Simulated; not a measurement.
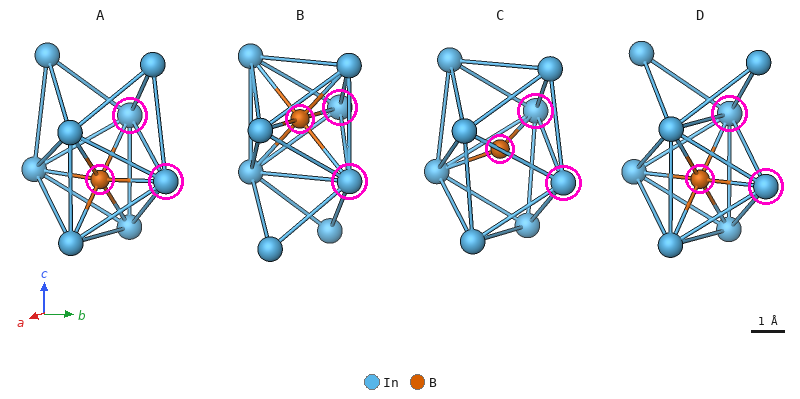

4 geometries from a converged minimum-energy path of a defect cell of composition In16B (17 atoms in the cell), shuffled. The picture is a ball-and-stick view of the atoms within 3.9 Å of the middle of the path, seen slightly off an axis. The atoms that move most are ringed. Bonds to atoms that aren't drawn are left out.

Method: DFT PBEsol, scalar-relativistic, plane waves, PAW. Run with plane-wave cutoff 420 eV; k-point mesh 3 × 3 × 3; Gaussian smearing 0.1 eV; 5 movable images; climbing image.

One of them is the converged climbing image. Which?

Answer. C. In order along the path, whose images run from 0 to 6: B (image 0, 0.000 eV), C (image 3, +0.182 eV), A (image 5, +0.005 eV), D (image 6, 0.000 eV). The B atom travels furthest, 1.86 Å from end to end, along −c, on a straight line. At the highest image its nearest neighbour (In) is 2.36 Å away, against 2.33 Å at the start, and the surrounding atoms stand up to 0.21 Å off the mean of their end positions.

Limits of the set-up: the periodic images lie only 7.5 Å apart, so the values are limited by the cell's size.

The run took 19 min on 4 threads of Arm Neoverse V2 (shared host), peak memory 4.1 GiB.
